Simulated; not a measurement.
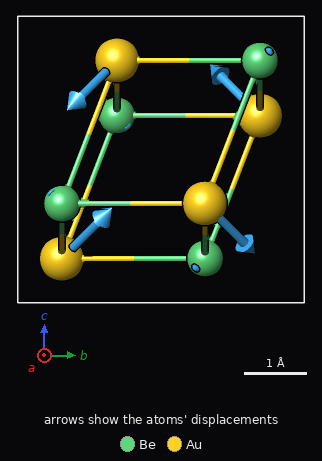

The lowest optical mode of crystalline BeAu, space group P2₁3 (No. 198), at the zone centre. Displacements are drawn as blue arrows; their common scale and sign are arbitrary. Style: ball-and-stick. Shown: the cell of the calculation, along the a axis.

The calculation used an electronic-structure code, DFT PBEsol, scalar-relativistic, plane waves, PAW. Settings: plane-wave cutoff 420 eV; k-point mesh 8 × 8 × 8; occupations fermi dirac; smearing width 0.15 eV; no spin polarisation.

The frequencies depend somewhat on the k-mesh and the smearing.

Q: Is this crystal at a minimum with respect to the drawn distortion?

A: Yes: this softest mode has a real frequency, and so have all others here. That speaks for this wave vector alone: the rest of the zone isn't judged here. This is the A mode at 71 cm⁻¹, the lowest optical level, Raman-active by symmetry. Atoms of one kind move against one another, with no net shift of any sublattice.

The PBEsol phonon run behind this took 4.8 min of wall time on 2 threads of Arm Neoverse V1, with a peak memory of 3.6 GiB. The host was shared with other jobs. The program was a development build.
